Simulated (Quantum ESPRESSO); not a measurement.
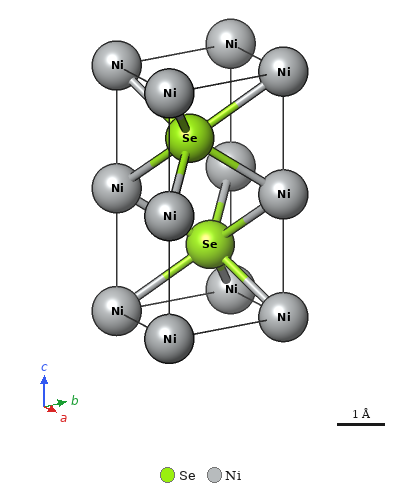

*The structure (ball-and-stick view of the cell of the calculation, seen slightly off an axis).*

Run report: NiSe, band-structure run (part 1 of 3)

NiSe (P6₃/mmc, 4 atoms in the cell), computed with Kohn-Sham DFT of a periodic cell, rev-vdW-DF2, PseudoDojo 0.4.1 SR PBE standard, spin-polarised (Quantum ESPRESSO 7.5).

The structure derives from an entry of the Crystallography Open Database.

## What the program printed
```
This program is part of the open-source Quantum ESPRESSO suite
     for quantum simulation of materials; please cite
         "P. Giannozzi et al., J. Phys.:Condens. Matter 21 395502 (2009);
         "P. Giannozzi et al., J. Phys.:Condens. Matter 29 465901 (2017);
         "P. Giannozzi et al., J. Chem. Phys. 152 154105 (2020);
          URL
     in publications or presentations arising from this work. More details at

     IMPORTANT: XC functional enforced from input :
     Exchange-correlation= VDW-DF2-B86R
                           (   1   4  26   0   2   0   0)
     Any further DFT definition will be discarded
     Please, verify this is what you really want

     Message from routine setup:
     using ibrav=0 with symmetry is DISCOURAGED, use correct ibrav instead

     G-vector sticks info
     --------------------
     sticks:   dense  smooth     PW     G-vecs:    dense   smooth      PW
     Sum        1285    1285    367                54975    54975    8283

     Using Slab Decomposition

     bravais-lattice index     =            0
     lattice parameter (alat)  =       6.9189  a.u.
     unit-cell volume          =     419.6185 (a.u.)^3
     number of atoms/cell      =            4
     number of atomic types    =            2
     number of electrons       =        68.00
     number of Kohn-Sham states=           48
     kinetic-energy cutoff     =      98.0000  Ry
     charge density cutoff     =     392.0000  Ry
     scf convergence threshold =      8.0E-10
     mixing beta               =       0.3000
     number of iterations used =            8  plain     mixing
     Exchange-correlation= VDW-DF2-B86R
                           (   1   4  26   0   2   0   0)

     celldm(1)=   6.918854  celldm(2)=   0.000000  celldm(3)=   0.000000
     celldm(4)=   0.000000  celldm(5)=   0.000000  celldm(6)=   0.000000

     crystal axes: (cart. coord. in units of alat)
               a(1) = (   1.000000   0.000000   0.000000 )
               a(2) = (  -0.500000   0.866025   0.000000 )
               a(3) = (   0.000000   0.000000   1.462923 )

     reciprocal axes: (cart. coord. in units 2 pi/alat)
               b(1) = (  1.000000  0.577350 -0.000000 )
               b(2) = (  0.000000  1.154701  0.000000 )
               b(3) = (  0.000000 -0.000000  0.683563 )

     PseudoPot. # 1 for Se read from file:
     Se.upf
     Pseudo is Norm-conserving + core correction, Zval = 16.0
     Generated using ONCVPSP code by D. R. Hamann
     Using radial grid of 1214 points,  6 beta functions with:
                l(1) =   0
                l(2) =   0
                l(3) =   1
                l(4) =   1
                l(5) =   2
                l(6) =   2

     PseudoPot. # 2 for Ni read from file:
     Ni.upf
     Pseudo is Norm-conserving + core correction, Zval = 18.0
     Generated using ONCVPSP code by D. R. Hamann
     Using radial grid of 1372 points,  6 beta functions with:
                l(1) =   0
                l(2) =   0
                l(3) =   1
                l(4) =   1
                l(5) =   2
                l(6) =   2

     atomic species   valence    mass     pseudopotential
     Se               16.00    78.97100     Se( 1.00)
     Ni               18.00    58.69340     Ni( 1.00)

     Starting magnetic structure
     atomic species   magnetization
     Se              0.000
     Ni              0.056

     24 Sym. Ops., with inversion, found (12 have fractional translation)

   Cartesian axes

     site n.     atom                  positions (alat units)
         1        Se     tau(   1) = (   0.5000000   0.2886751   1.0971923  )
         2        Se     tau(   2) = (  -0.0000000   0.5773503   0.3657308  )
         3        Ni     tau(   3) = (   0.0000000   0.0000000   0.7314615  )
         4        Ni     tau(   4) = (   0.0000000   0.0000000   0.0000000  )

     number of k points=    30  Fermi-Dirac smearing, width (Ry)=  0.0037
                       cart. coord. in units 2pi/alat
        k(    1) = (   0.0000000   0.0000000   0.0000000), wk =   0.0031250
        k(    2) = (   0.0000000   0.0000000   0.1367126), wk =   0.0062500
        k(    3) = (   0.0000000   0.0000000   0.2734252), wk =   0.0062500
        k(    4) = (   0.0000000   0.1443376   0.0000000), wk =   0.0187500
        k(    5) = (   0.0000000   0.1443376   0.1367126), wk =   0.0375000
        k(    6) = (   0.0000000   0.1443376   0.2734252), wk =   0.0375000
        k(    7) = (   0.0000000   0.2886751   0.0000000), wk =   0.0187500
        k(    8) = (   0.0000000   0.2886751   0.1367126), wk =   0.0375000
        k(    9) = (   0.0000000   0.2886751   0.2734252), wk =   0.0375000
        k(   10) = (   0.0000000   0.4330127   0.0000000), wk =   0.0187500
        k(   11) = (   0.0000000   0.4330127   0.1367126), wk =   0.0375000
        k(   12) = (   0.0000000   0.4330127   0.2734252), wk =   0.0375000
        k(   13) = (   0.0000000  -0.5773503   0.0000000), wk =   0.0093750
        k(   14) = (   0.0000000  -0.5773503   0.1367126), wk =   0.0187500
        k(   15) = (   0.0000000  -0.5773503   0.2734252), wk =   0.0187500
        k(   16) = (   0.1250000   0.2165064   0.0000000), wk =   0.0187500
        k(   17) = (   0.1250000   0.2165064   0.1367126), wk =   0.0375000
        k(   18) = (   0.1250000   0.2165064   0.2734252), wk =   0.0375000
        k(   19) = (   0.1250000   0.3608439   0.0000000), wk =   0.0375000
        k(   20) = (   0.1250000   0.3608439   0.1367126), wk =   0.0750000
        k(   21) = (   0.1250000   0.3608439   0.2734252), wk =   0.0750000
        k(   22) = (   0.1250000   0.5051815   0.0000000), wk =   0.0375000
        k(   23) = (   0.1250000   0.5051815   0.1367126), wk =   0.0750000
        k(   24) = (   0.1250000   0.5051815   0.2734252), wk =   0.0750000
        k(   25) = (   0.2500000   0.4330127   0.0000000), wk =   0.0187500
        k(   26) = (   0.2500000   0.4330127   0.1367126), wk =   0.0375000
        k(   27) = (   0.2500000   0.4330127   0.2734252), wk =   0.0375000
        k(   28) = (   0.2500000   0.5773503   0.0000000), wk =   0.0187500
        k(   29) = (   0.2500000   0.5773503   0.1367126), wk =   0.0375000
        k(   30) = (   0.2500000   0.5773503   0.2734252), wk =   0.0375000

     Dense  grid:    54975 G-vectors     FFT dimensions: (  45,  45,  64)

     Generating pointlists ...
     new r_m :   0.2819 (alat units)  1.9506 (a.u.) for type    1
     new r_m :   0.2819 (alat units)  1.9506 (a.u.) for type    2

     Initial potential from superposition of free atoms

     starting charge      67.9994, renormalised to      68.0000

     %%%%%%%%%%%%%%%%%%%%%%%%%%%%%%%%%%%%%%%%%%%%%%%%%%%%%%%%%%%%%%%%%%%%%%%%
     %                                                                      %
     % You are using vdW-DF, which was implemented by the Thonhauser group. %
     % Please cite the following two papers that made this development      %
     % possible and the two reviews that describe the various versions:     %
     %                                                                      %
     %   T. Thonhauser et al., PRL 115, 136402 (2015).                      %
     %   T. Thonhauser et al., PRB 76, 125112 (2007).                       %
     %   K. Berland et al., Rep. Prog. Phys. 78, 066501 (2015).             %
     %   D.C. Langreth et al., J. Phys.: Condens. Matter 21, 084203 (2009). %
     %                                                                      %
     % If you are calculating stress with vdW-DF, please also cite:         %
     %                                                                      %
     %   R. Sabatini et al., J. Phys.: Condens. Matter 24, 424209 (2012).   %
     %   C.M. Frostenson et al., Electr. Struct. 4, 014001 (2022).          %
     %                                                                      %
     %%%%%%%%%%%%%%%%%%%%%%%%%%%%%%%%%%%%%%%%%%%%%%%%%%%%%%%%%%%%%%%%%%%%%%%%

     %%%%%%%%%%%%%%%%%%%%%%%%%%%%%%%%%%%%%%%%%%%%%%%%%%%%%%%%%%%%%%%%%%%%%%%%
     %                                                                      %
     %  vdW-DF NEWS:                                                        %
     %                                                                      %
     %  * vdW-DF3 is now available. DOI: 10.1021/acs.jctc.0c00471           %
     %    use with input_dft = 'vdW-DF3-opt1' or 'vdW-DF3-opt2'             %
     %                                                                      %
     %  * Unscreened and range-separated hybrid vdW-DF-cx functionals       %
     %    DOI: 10.1063/1.4986522 and 10.1088/1361-648X/ac2ad2               %
     %    use with input_dft = 'vdW-DF-cx0'    and 'vdW-DF-ahcx'            %
     %  * Unscreened and range-separated hybrid vdW-DF2-b86r functionals    %
     %    DOI: 10.1063/1.4986522 and DOI: 10.1103/PhysRevX.12.041003        %
     %    use with input_dft = 'vdW-DF2-br0' and 'vdW-DF2-ahbr'             %
     %                                                                      %
     %%%%%%%%%%%%%%%%%%%%%%%%%%%%%%%%%%%%%%%%%%%%%%%%%%%%%%%%%%%%%%%%%%%%%%%%

     Starting wfcs are   38 randomized atomic wfcs +   10 random wfcs

     Self-consistent Calculation

     iteration #  1     ecut=    98.00 Ry     beta= 0.30
     Davidson diagonalization with overlap
     ethr =  1.00E-02,  avg # of iterations =  5.2

     total energy              =   -1155.13235261 Ry
     estimated scf accuracy    <       0.85176183 Ry

     total magnetization       =     0.38 Bohr mag/cell
     absolute magnetization    =     0.43 Bohr mag/cell

     iteration #  2     ecut=    98.00 Ry     beta= 0.30
     Davidson diagonalization with overlap
     ethr =  1.25E-03,  avg # of iterations =  2.0

     total energy              =   -1155.30051593 Ry
     estimated scf accuracy    <       0.75387009 Ry

     total magnetization       =     1.07 Bohr mag/cell
     absolute magnetization    =     1.08 Bohr mag/cell

     iteration #  3     ecut=    98.00 Ry     beta= 0.30
     Davidson diagonalization with overlap
     ethr =  1.11E-03,  avg # of iterations =  1.1

     total energy              =   -1155.38641157 Ry
     estimated scf accuracy    <       0.03287187 Ry

     total magnetization       =     0.53 Bohr mag/cell
     absolute magnetization    =     0.57 Bohr mag/cell

     iteration #  4     ecut=    98.00 Ry     beta= 0.30
     Davidson diagonalization with overlap
     ethr =  4.83E-05,  avg # of iterations =  4.1

     total energy              =   -1155.39241032 Ry
     estimated scf accuracy    <       0.00888840 Ry

     total magnetization       =     0.23 Bohr mag/cell
     absolute magnetization    =     0.26 Bohr mag/cell

     iteration #  5     ecut=    98.00 Ry     beta= 0.30
     Davidson diagonalization with overlap
     ethr =  1.31E-05,  avg # of iterations =  1.9

     total energy              =   -1155.39309754 Ry
     estimated scf accuracy    <       0.00278401 Ry

     total magnetization       =     0.25 Bohr mag/cell
     absolute magnetization    =     0.28 Bohr mag/cell

     iteration #  6     ecut=    98.00 Ry     beta= 0.30
     Davidson diagonalization with overlap
     ethr =  4.09E-06,  avg # of iterations =  3.0

     total energy              =   -1155.39397230 Ry
     estimated scf accuracy    <       0.00077964 Ry

     total magnetization       =     0.13 Bohr mag/cell
     absolute magnetization    =     0.15 Bohr mag/cell

     iteration #  7     ecut=    98.00 Ry     beta= 0.30
     Davidson diagonalization with overlap
     ethr =  1.15E-06,  avg # of iterations =  2.1

     total energy              =   -1155.39416861 Ry
     estimated scf accuracy    <       0.00038959 Ry

     total magnetization       =     0.09 Bohr mag/cell
     absolute magnetization    =     0.11 Bohr mag/cell

     iteration #  8     ecut=    98.00 Ry     beta= 0.30
     Davidson diagonalization with overlap
     ethr =  5.73E-07,  avg # of iterations =  2.1

     total energy              =   -1155.39432295 Ry
     estimated scf accuracy    <       0.00005778 Ry

     total magnetization       =     0.02 Bohr mag/cell
     absolute magnetization    =     0.03 Bohr mag/cell

     iteration #  9     ecut=    98.00 Ry     beta= 0.30
     Davidson diagonalization with overlap
     ethr =  8.50E-08,  avg # of iterations =  2.0

     total energy              =   -1155.39435395 Ry
     estimated scf accuracy    <       0.00001165 Ry

     total magnetization       =    -0.01 Bohr mag/cell
     absolute magnetization    =     0.01 Bohr mag/cell

     iteration # 10     ecut=    98.00 Ry     beta= 0.30
     Davidson diagonalization with overlap
     ethr =  1.71E-08,  avg # of iterations =  2.0

     total energy              =   -1155.39436312 Ry
     estimated scf accuracy    <       0.00000153 Ry

     total magnetization       =     0.01 Bohr mag/cell
     absolute magnetization    =     0.01 Bohr mag/cell

     iteration # 11     ecut=    98.00 Ry     beta= 0.30
     Davidson diagonalization with overlap
     ethr =  2.25E-09,  avg # of iterations =  2.0

     total energy              =   -1155.39436466 Ry
     estimated scf accuracy    <       0.00000019 Ry

     total magnetization       =    -0.00 Bohr mag/cell
     absolute magnetization    =     0.00 Bohr mag/cell

     iteration # 12     ecut=    98.00 Ry     beta= 0.30
     Davidson diagonalization with overlap
     ethr =  2.74E-10,  avg # of iterations =  1.2

     total energy              =   -1155.39436466 Ry
     estimated scf accuracy    <       0.00000006 Ry

     total magnetization       =    -0.00 Bohr mag/cell
     absolute magnetization    =     0.00 Bohr mag/cell

     iteration # 13     ecut=    98.00 Ry     beta= 0.30
     Davidson diagonalization with overlap
     ethr =  8.30E-11,  avg # of iterations =  2.0

     total energy              =   -1155.39436467 Ry
     estimated scf accuracy    <          4.3E-09 Ry

     total magnetization       =    -0.00 Bohr mag/cell
     absolute magnetization    =     0.00 Bohr mag/cell

     iteration # 14     ecut=    98.00 Ry     beta= 0.30
     Davidson diagonalization with overlap
     ethr =  6.34E-12,  avg # of iterations =  2.2

     total energy              =   -1155.39436467 Ry
     estimated scf accuracy    <          9.9E-10 Ry

     total magnetization       =     0.00 Bohr mag/cell
     absolute magnetization    =     0.00 Bohr mag/cell

     iteration # 15     ecut=    98.00 Ry     beta= 0.30
     Davidson diagonalization with overlap
     ethr =  1.45E-12,  avg # of iterations =  2.0

     Magnetic moment per site  (integrated on atomic sphere of radius R)
     atom   1 (R=0.282)  charge= 13.7224  magn= -0.0000
     atom   2 (R=0.282)  charge= 13.7224  magn= -0.0000
     atom   3 (R=0.282)  charge= 16.7055  magn=  0.0000
     atom   4 (R=0.282)  charge= 16.7055  magn=  0.0000

     End of self-consistent calculation

 ------ SPIN UP ------------

          k = 0.0000 0.0000 0.0000 (  6799 PWs)   bands (ev):

   -88.4811 -88.4769 -48.9756 -48.9645 -48.9645 -48.9597 -48.9597 -48.9221
   -33.7515 -33.7515 -33.7512 -33.7512 -33.7453 -33.7453 -33.7427 -33.7427
   -33.7404 -33.7401  -1.1637   1.0446   7.2953  10.0020  10.0020  11.5769
    12.1997  12.1997  12.4136  12.4136  13.1526  13.1526  13.1544  13.1544
    14.1931  14.3815  15.9413  15.9413  17.5733  17.7187  20.9594  20.9594
    24.2710  24.2710  25.0146  25.3188  25.3188  25.3885  25.7269  25.7269

          k = 0.0000 0.0000 0.1367 (  6854 PWs)   bands (ev):

   -88.4807 -88.4773 -48.9705 -48.9641 -48.9641 -48.9602 -48.9602 -48.9273
   -33.7514 -33.7514 -33.7512 -33.7512 -33.7450 -33.7450 -33.7429 -33.7429
   -33.7403 -33.7401  -1.0127   0.7298   7.8617  10.1291  10.1291  11.5929
    11.8400  11.8400  12.2705  12.2705  12.9382  12.9382  13.4957  13.8927
    13.9030  13.9030  15.8191  15.8191  17.9554  18.4937  20.9594  20.9594
    22.9855  22.9855  24.3870  24.3895  26.1953  26.3359  26.3359  27.0297

          k = 0.0000 0.0000 0.2734 (  6848 PWs)   bands (ev):

   -88.4797 -88.4784 -48.9629 -48.9629 -48.9614 -48.9614 -48.9571 -48.9406
   -33.7514 -33.7514 -33.7513 -33.7513 -33.7443 -33.7443 -33.7435 -33.7435
   -33.7403 -33.7402  -0.5791   0.0635   9.2449  10.5017  10.5017  10.8676
    11.0923  11.0923  12.4627  12.4627  12.7150  12.7150  12.8280  13.2784
    14.7601  14.7601  15.4297  15.4297  18.7888  19.2474  21.1485  21.1485
    21.7954  21.7954  23.1746  23.3654  26.9252  27.9600  27.9600  27.9798

          k = 0.0000 0.1443 0.0000 (  6859 PWs)   bands (ev):

   -88.4811 -88.4769 -48.9755 -48.9648 -48.9646 -48.9599 -48.9597 -48.9221
   -33.7514 -33.7513 -33.7512 -33.7511 -33.7453 -33.7452 -33.7428 -33.7427
   -33.7403 -33.7400  -1.0041   1.0741   7.5102   9.8644  10.0255  11.1396
    11.8298  11.8663  12.0521  12.4678  12.8672  13.1150  13.1513  13.2586
    14.1496  14.7397  15.1776  15.8748  18.5477  18.8393  20.7314  21.6508
    22.1774  23.0568  23.2384  25.5662  25.6746  25.6887  27.2483  27.9008

          k = 0.0000 0.1443 0.1367 (  6858 PWs)   bands (ev):

   -88.4807 -88.4773 -48.9705 -48.9643 -48.9641 -48.9603 -48.9602 -48.9272
   -33.7514 -33.7513 -33.7513 -33.7511 -33.7450 -33.7450 -33.7431 -33.7429
   -33.7402 -33.7400  -0.8585   0.7877   7.9772  10.0365  10.1440  10.9189
    11.5515  11.6032  12.1703  12.3710  12.8883  12.9433  13.4629  13.8535
    13.8876  14.0478  15.1729  15.7225  18.8755  19.1686  20.9555  21.4579
    21.5661  22.8539  23.7128  24.8929  25.8457  26.1485  27.3449  27.5203

          k = 0.0000 0.1443 0.2734 (  6845 PWs)   bands (ev):
```

Time and hardware: the rev-vdW-DF2 band structure behind this (4 atoms in its input) needed 12 min (wall time) on one thread of Intel Xeon at 2.6 GHz (Ice Lake). The host was shared with other jobs, which can slow a run.
